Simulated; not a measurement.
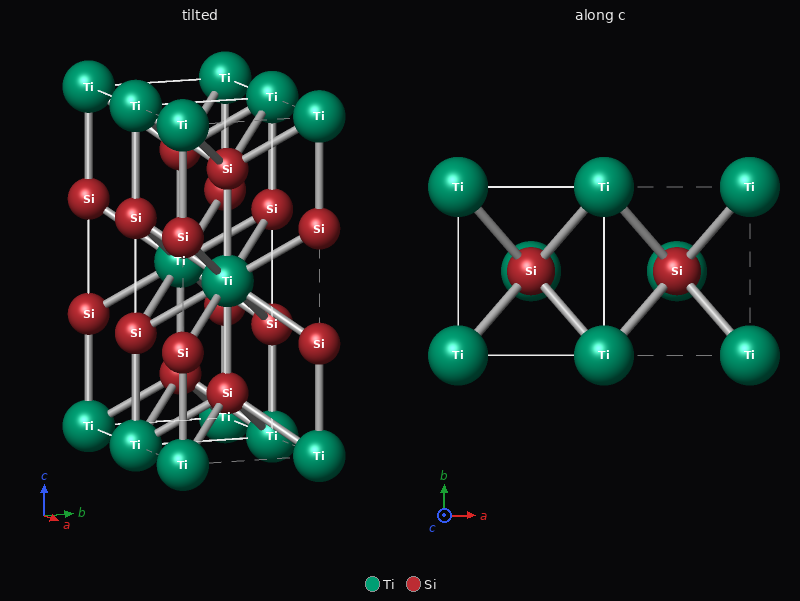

A ball-and-stick picture of a crystal structure, seen slightly off an axis and along the c axis. The conventional unit cell (solid box) is repeated to 2×1×1 cells.

TiSi₂, space group Immm (No. 71), a = 3.08 Å, b = 3.56 Å, c = 8.33 Å, α = 90.00°, β = 90.00°, γ = 90.00°.

The calculation used an electronic-structure code, DFT PBEsol, scalar-relativistic, plane waves, PAW, with an energy cutoff of 420 eV, k-points about 0.12 Å⁻¹ apart, Gaussian smearing of 0.15 eV, no spin polarisation.

### What is the band gap, if any?

No gap: in this calculation bands cross the Fermi level.

### Under what pressure is the structure?

The computed pressure is -11.3 GPa (stretched: it would shrink). The stress isn't hydrostatic: its largest component is 14.5 GPa in size.

It goes back to a structure listed in the Materials Project. The cell was then strained or its atoms displaced on purpose. It was run through an electronic-structure code as a DFT input.

At this level of theory the run's own cell isn't at rest (stretched, at -11 GPa), so its distances can differ from those at equilibrium, the more so the softer the solid.

The PBEsol single point behind this (3 atoms in its input) needed 31 s of wall time on 2 threads of Arm Neoverse V2, with a peak memory of 1.1 GiB. Launch command: `dft run input.yaml --threads 2 --pin off --max-ram 5120MiB --backend cpu --events-out ev --progress --plain --runs-dir out`. The host was shared, and the program was a development build.
